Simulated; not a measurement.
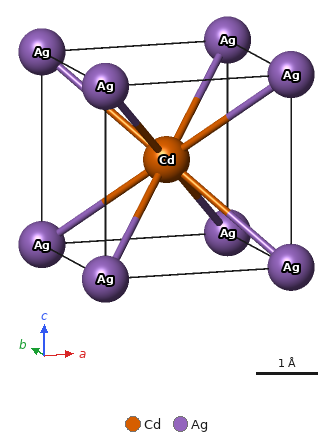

Phonons of solid CdAg, space group Pm-3m (No. 221), at the zone centre. The picture is a ball-and-stick view of the cell of the calculation, seen slightly off an axis.

These are results of DFT LDA, scalar-relativistic, plane waves, PAW, not measurements.

The input:
```yaml
crystal:
  lattice:
    - [3.2645240347, 0.0, 0.0]
    - [0.0, 3.2645240347, 0.0]
    - [0.0, 0.0, 3.2645240347]
  atoms:
    - { symbol: Cd, position: [0.5, 0.5, 0.5] }
    - { symbol: Ag, position: [0.0, 0.0, 0.0] }
basis:
  ecutwfc: 420
kpoints:
  mp_grid: { grid: [12, 12, 12] }
hamiltonian:
  xc: lda
scf:
  occupations: { method: fermi_dirac, width: 0.15 }
output:
  eigenvalues: true
phonons:
  method: dfpt
  eigenvectors: true
```

Launched with:
```bash
dft run input.yaml --threads 1 --pin off --max-ram 3072MiB --backend cpu --events-out ev --progress --plain --runs-dir out
```

The frequencies depend somewhat on the k-mesh and the smearing.

Question: List the optical modes.

Answer: The calculation's cell holds 2 atoms, so there are 3 optical modes, in 1 level. The optical modes span T₁u. No level is unstable.

| level | symmetry | frequency (cm⁻¹) | activity |
| --- | --- | --- | --- |
| 1 | T₁u | 144 | infrared-active |

The crystal is a metal, so free carriers screen the infrared response.

The modes drawn as arrows (one member of each degenerate set):

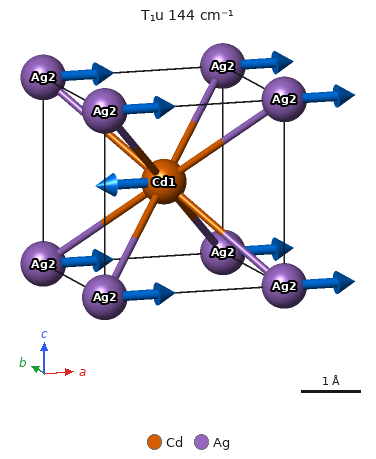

A run of the LDA phonon calculation behind this took 23 s on one thread of Intel Xeon 6975P-C (Granite Rapids), with a peak memory of 0.76 GiB. The host was shared, and the program was a development build.
